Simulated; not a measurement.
# Run report: TiN, single-point calculation

System: TiN (12 atoms in the cell).
Method: DFT PBE, scalar-relativistic, plane waves, PAW, no spin polarisation.

The structure derives from an entry of the Crystallography Open Database. It belongs to a series of runs on one base structure; here: the relaxed cell repeated 6 times. Figures and captions count atoms from 1; the log counts them from 0 in places.

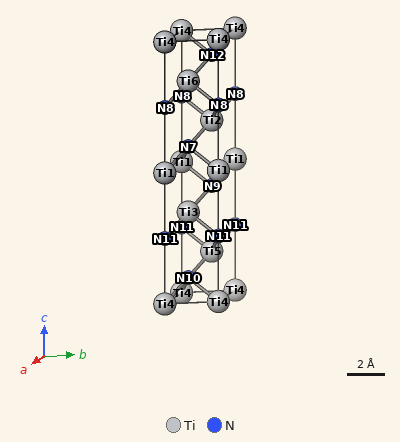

Figure 1. The structure as given in the input (ball-and-stick view of the reduced cell, seen slightly off an axis; atoms are numbered from 1 in the order of the input). An atom can appear more than once, as a periodic image.

Input
```yaml
crystal:
  lattice:
    - [2.1234249642, -2.1234249642, 0.0]
    - [2.1234249642, 0.0, -2.1234249642]
    - [8.4936998568, 8.4936998568, 8.4936998568]
  atoms:
    - { symbol: Ti, position: [1.0, 0.0, 0.5] }
    - { symbol: Ti, position: [0.3333333333, 0.3333333333, 0.3333333333] }
    - { symbol: Ti, position: [0.6666666667, 0.6666666667, 0.6666666667] }
    - { symbol: Ti, position: [1.0, 1.0, 0.0] }
    - { symbol: Ti, position: [0.3333333333, 0.3333333333, 0.8333333333] }
    - { symbol: Ti, position: [0.6666666667, 0.6666666667, 0.1666666667] }
    - { symbol: "N", position: [0.6666666667, 0.6666666667, 0.4166666667] }
    - { symbol: "N", position: [0.0, 0.0, 0.25] }
    - { symbol: "N", position: [0.3333333333, 0.3333333333, 0.5833333333] }
    - { symbol: "N", position: [0.6666666667, 0.6666666667, 0.9166666667] }
    - { symbol: "N", position: [1.0, 1.0, 0.75] }
    - { symbol: "N", position: [0.3333333333, 0.3333333333, 0.0833333333] }
basis:
  ecutwfc: 420
kpoints:
  mp_grid: { grid: [22, 22, 4] }
hamiltonian:
  xc: pbe
scf:
  occupations: { method: gaussian, width: 0.15 }
output:
  forces: true
  stress: true
  eigenvalues: true
  write_density: true
  write_potential: true
  elf: true
  volumetric_format: npy
```

Run on 2 threads of Arm Neoverse V2, 24 GiB of memory available, shared host.

Run as:
```bash
dft run input.yaml --threads 2 --pin off --max-ram 5120MiB --backend cpu --events-out ev --progress --plain --runs-dir out
```

Output
```
Engine: dft, aarch64-unknown-linux-gnu
Pseudopotentials: kind: paw
Pseudopotential: Ti, paw, valence charge 12, recommended cutoff 420 eV (normal), Ti.paw
Pseudopotential: N, paw, valence charge 5, recommended cutoff 420 eV (normal), N.paw
Functional definition: PBE
  parameter kappa = 0.804
  parameter beta = 0.06672455060314922
  exchange = pbe_x(kappa = kappa, mu = beta*pi^2/3)
  correlation = pbe_c(beta = beta)
Crystal: 12 atoms, lattice volume = 114.893 Å³
Basis set: ecut = 420 eV, 2149 PW (Γ), exchange–correlation on 48×48×200 points (8 copies of the dense FFT grid, shifted against one another)
Bands: 63, of which v1, the nominal top of the filled ones, is band 51 counted from 1 (50 counted from 0)
Symmetry: 72 space group operations
Space group: Fm-3m (ITA 225), of the structure as read, at distance tolerance 4.9e-5 Å
k-points: 196 of 1936
Non-local potential: Ti, projectors of the file, l = 0: 3, l = 1: 2, l = 2: 3, l = 3: 1
Non-local potential: N, projectors of the file, l = 0: 2, l = 1: 2, l = 2: 1
PAW form: soft (Blöchl's): semilocal exchange-correlation on the pseudo side does not see the compensation charge
PAW one-centre angular grid: Ti, 590 points (default); XC on 64 Gauss nodes
PAW one-centre angular grid: N, 110 points (default); XC on 64 Gauss nodes
Initial density: superposition of atomic densities (neutral atoms: chi_scale 0, normalization atom), corrected by the library's trained network
Initial wavefunctions: pseudopotential atomic-orbital guess
Functional: x = pbe(κ = 0.804, μ = 0.2195149727645171), c = pbe(β = 0.06672455060314922)
SCF iter   1: F=—  HF=-17322.676773 eV  |F-HF|=—  |Δ(HF+E_count)|=         —  Δρ=1.67e-3  dr2=1.92e-3  ethr=1.77e-3  ⟨swp⟩=4.0  Hψ=43805  notcnv=0
preconditioner: auto → Kerker (q_TF=auto, 2.675 Å⁻¹)  [metal: Δε(μ)=0.003 eV  Ē_g=8.378 eV  σ=0.150 eV  W_gap=0.01  n_scr=42 (ndim 8)  ℏωp=25.5 eV  f_vac=0.000  D(μ)=5.10/eV (n_scr^D=54)]
SCF iter   2: F=—  HF=-17322.675729 eV  |F-HF|=—  |Δ(HF+E_count)|=   1.04e-3  Δρ=7.19e-4  dr2=1.97e-4  ethr=1.88e-6  ⟨swp⟩=2.1  Hψ=21888  notcnv=0
SCF iter   3: F=—  HF=-17322.676111 eV  |F-HF|=—  |Δ(HF+E_count)|=   3.82e-4  Δρ=2.15e-4  dr2=1.56e-5  ethr=1.93e-7  ⟨swp⟩=2.1  Hψ=16472  notcnv=0
SCF iter   4: F=—  HF=-17322.676047 eV  |F-HF|=—  |Δ(HF+E_count)|=   6.43e-5  Δρ=3.06e-5  dr2=6.31e-7  ethr=1.53e-8  ⟨swp⟩=3.0  Hψ=23049  notcnv=0
iter 5 did not close the SCF: its close was put off for the readings that it lacked (scf_convergence_deferred on its scf_iter line)
SCF iter   5: F=-17322.676047 eV  HF=-17322.676047 eV  |F-HF|=2.36e-9  |Δ(HF+E_count)|=   4.83e-7  Δρ=5.15e-6  dr2=2.23e-8  ethr=6.19e-10  ⟨swp⟩=2.0  Hψ=15841  notcnv=0
SCF iter   6: F=-17322.676047 eV  HF=-17322.676047 eV  |F-HF|=2.44e-10  |Δ(HF+E_count)|=   4.54e-9  Δρ=9.85e-7  dr2=4.58e-10  ethr=2.19e-11  ⟨swp⟩=9.1  Hψ=74257  notcnv=0
SCF 1 converged in 6 iterations: F = -17322.676047 eV  dr2 = 4.58e-10
  greatest PAW one-centre occupation: 0.999 electrons in one spin orbital (limit 2), on the Ti atom at site 5 (counted from 0), in its partial waves of l = 0
```

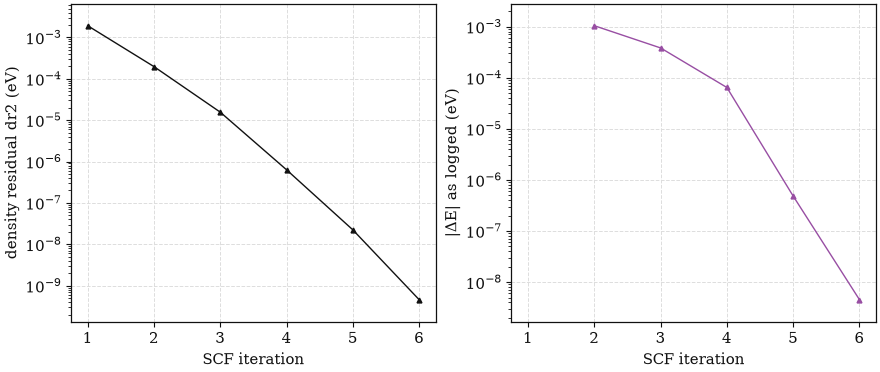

Figure 2. Convergence of the self-consistent field: density residual dr2 and size of the energy change against the SCF iteration. The residual falls at every step.

```
SCF converged after 6 iterations
Free energy (F): -17322.676047 eV
Harris-Foulkes:  -17322.676047 eV  (|F-HF|=2.44e-10)
Internal energy: -17322.618753 eV  (E = F + TS)
E sigma→0 (E₀):  -17322.647400 eV
Entropy (-TS):   -0.057294 eV (-4.774 meV/atom)
Fermi energy:    17.065778 eV
--- Per-component energies (eV) ---
  E_band       = -558.471206
  E_kinetic    = 2438.071449
  E_local      = -4743.566732  (includes V_loc(G=0)·N_el)
  E_nonlocal   = 307.595770
  E_hartree    = 1889.788280
  E_xc         = -958.636351
  E_vxc        = -1208.473075  (∫ρ·V_xc dr)
  E_paw        = -7044.015734  (= ΣΔE_a)
  E_vpaw       = -1131.677447  (= ΣTr[D̂ρ^β])
  E_aug_tail   = 0.001304  (compensation charges beyond the density's cutoff)
  E_ewald      = -9211.856739
  E_smearing   = -0.057294  (= −TS)
  E_closure    = 0.000000  (closes the sum)
  Σ components = -17322.676047   (vs F -17322.676047, Δ=0.00e0)
--- Forces (eV/Å), atoms counted from 1 ---
  atom   1  Ti    -0.00000000    -0.00000000    -0.00000000
  atom   2  Ti    -0.00000000    -0.00000000    -0.00000000
  atom   3  Ti     0.00000000     0.00000000    -0.00000000
  atom   4  Ti    -0.00000000    -0.00000000    -0.00000000
  atom   5  Ti    -0.00000000    -0.00000000    -0.00000000
  atom   6  Ti     0.00000000     0.00000000    -0.00000000
  atom   7  N      0.00000000    -0.00000000     0.00000000
  atom   8  N     -0.00000000     0.00000000     0.00000000
  atom   9  N     -0.00000000    -0.00000000     0.00000000
  atom  10  N      0.00000000    -0.00000000     0.00000000
  atom  11  N     -0.00000000     0.00000000     0.00000000
  atom  12  N     -0.00000000    -0.00000000     0.00000000
  max |Σ_I F_I| component: 5.69e-25 eV/Å
--- Stress (GPa, compression-positive) ---
        0.036478      -0.020210      -0.020210
       -0.020210       0.036478      -0.020210
       -0.020210      -0.020210       0.036478
  P = ⅓ Tr σ = 0.0365 GPa (0.365 kbar)
--- Band table (eV; the first three rows and the last of 196) ---
  k-point 0: bands = ["-40.7755", "-40.7517", "-40.7517", "-40.7038", "-40.7038", "-40.6797", "-17.4036", "-17.2502", "-17.2502", "-16.9316", "-16.9316", "-16.8202", "-16.8202", "-16.8066", "-16.8066", "-16.8066", "-16.8066", "-16.7793", "-16.7793", "-16.7793", "-16.7793", "-16.7657", "-16.7655", "-16.7655", "-0.0301", "0.4852", "0.4852", "1.6740", "1.6740", "2.4222", "9.0015", "10.2613", "10.2613", "11.5961", "11.5961", "12.1202", "12.1202", "12.1202", "12.1202", "12.9509", "12.9509", "13.5777", "13.5777", "13.5777", "13.5777", "15.0211", "15.0211", "15.0211", "16.4567", "16.4568", "16.4568", "17.0234", "17.0234", "17.0234", "17.0234", "17.2728", "17.2728", "17.6489", "17.6489", "18.1081", "18.1081", "18.1081", "18.1081"]
  k-point 1: bands = ["-40.7739", "-40.7616", "-40.7402", "-40.7154", "-40.6938", "-40.6813", "-17.3932", "-17.3142", "-17.1749", "-17.0100", "-16.8635", "-16.8193", "-16.8193", "-16.8123", "-16.8123", "-16.8001", "-16.8001", "-16.7859", "-16.7859", "-16.7772", "-16.7736", "-16.7736", "-16.7665", "-16.7665", "0.0039", "0.2672", "0.7486", "1.3599", "1.9648", "2.3655", "9.0899", "9.7462", "10.8634", "11.6292", "11.6292", "11.8929", "11.8929", "12.2326", "12.4076", "12.4076", "13.1442", "13.1442", "13.6530", "14.0353", "14.0353", "14.8049", "14.8609", "14.8609", "16.5136", "16.5136", "16.5736", "16.8131", "16.8131", "17.0432", "17.2696", "17.2696", "17.5079", "17.8087", "17.8087", "17.8280", "17.8280", "18.0540", "18.3612"]
  k-point 2: bands = ["-40.7692", "-40.7692", "-40.7278", "-40.7278", "-40.6862", "-40.6862", "-17.3628", "-17.3628", "-17.0930", "-17.0930", "-16.8166", "-16.8166", "-16.8166", "-16.8166", "-16.8107", "-16.8107", "-16.7930", "-16.7930", "-16.7930", "-16.7930", "-16.7692", "-16.7692", "-16.7692", "-16.7692", "0.1044", "0.1044", "1.0452", "1.0452", "2.2049", "2.2049", "9.3460", "9.3460", "11.5283", "11.5283", "11.7285", "11.7285", "11.7285", "11.7285", "12.7510", "12.7510", "12.7510", "12.7510", "14.2959", "14.2959", "14.4858", "14.4858", "14.4858", "14.4858", "16.6424", "16.6424", "16.6424", "16.6424", "16.8051", "16.8051", "17.5424", "17.5424", "17.5424", "17.5424", "17.7649", "17.7649", "18.2219", "18.2219", "18.2219"]
  k-point 195: bands = ["-40.6588", "-40.6588", "-40.6565", "-40.6565", "-40.6543", "-40.6543", "-17.2304", "-17.2304", "-17.2248", "-17.2248", "-17.1897", "-17.1897", "-17.1167", "-17.1167", "-17.0767", "-17.0767", "-17.0750", "-17.0750", "-16.9110", "-16.9110", "-16.8965", "-16.8965", "-16.8858", "-16.8858", "1.9429", "1.9429", "1.9774", "1.9774", "2.0166", "2.0166", "10.3904", "10.3904", "10.5367", "10.5367", "10.7458", "10.7458", "11.5143", "11.5143", "11.5285", "11.5285", "11.5951", "11.5951", "12.0313", "12.0313", "12.1477", "12.1477", "12.1762", "12.1762", "17.5003", "17.5003", "17.6021", "17.6021", "17.9894", "17.9894", "18.3766", "18.3766", "18.5098", "18.5098", "18.6752", "18.6752", "19.2756", "19.2756", "19.3126"]
```

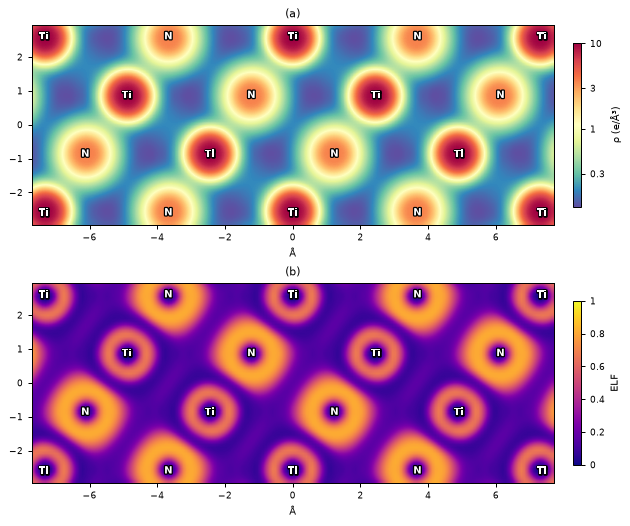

Figure 3. (a) valence pseudo-density; (b) ELF on the (11̄0) plane of the calculation cell. Atoms in the plane: Ti and N. Ti–N (2.12 Å): ρ is about 0.5 e/Å³ halfway; the ELF is about 0.20 at the midpoint; no shared pair; the contact is polar. Away from the nuclei the density in this plane falls to 0.12 e/Å³ at its lowest. The strong features right at Ti lie inside the PAW spheres (semicore, d or f shells) and say nothing about bonding. The plotted fields are those of the smooth pseudo-waves, so they aren't physical inside the PAW spheres.

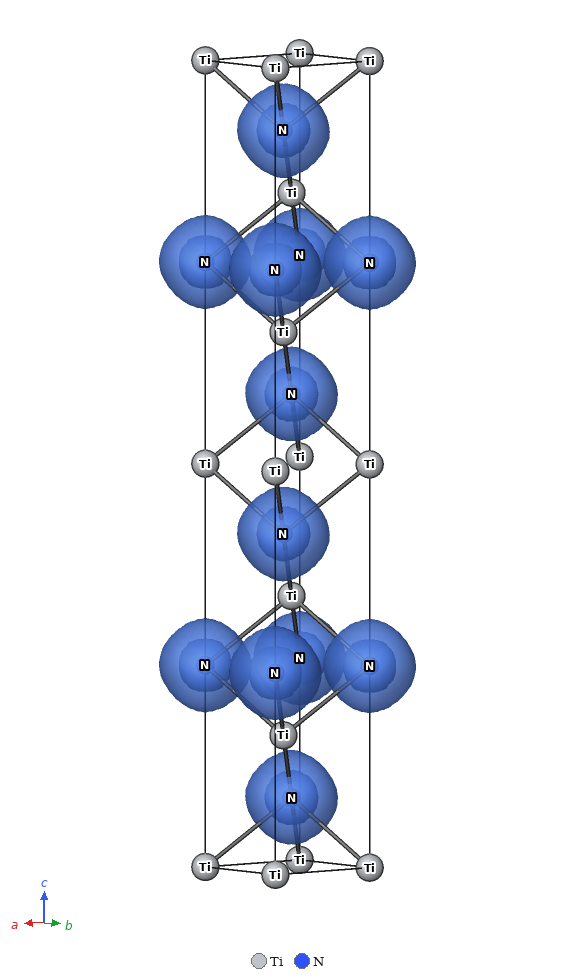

Figure 4. Isosurface of the electron localisation function at 0.75 (blue), seen at an oblique angle. Only the valence region is drawn (cores and ρ < 0.01 e/Å³ removed). Sticks mark near contacts. The outline is the calculation cell. Profiles from the grid: Ti–N (2.12 Å): the ELF is about 0.20 at the midpoint; a polar contact without a shared pair, in a metal.

Summary

| quantity | value |
| --- | --- |
| outcome | converged |
| space group (tolerance 0.01 Å) | Fm-3m (225) |
| electrons treated | 102 |
| free energy | −17322.6760 eV |
| Fermi energy | 17.066 eV |
| gap on the k-point mesh | none (metallic) |
| pressure | 0.04 GPa |
| largest force (length of the vector) | under 0.001 eV/Å |
| wall time | 50 s (CPU time 100 s) |
| peak memory | 1.1 GiB |
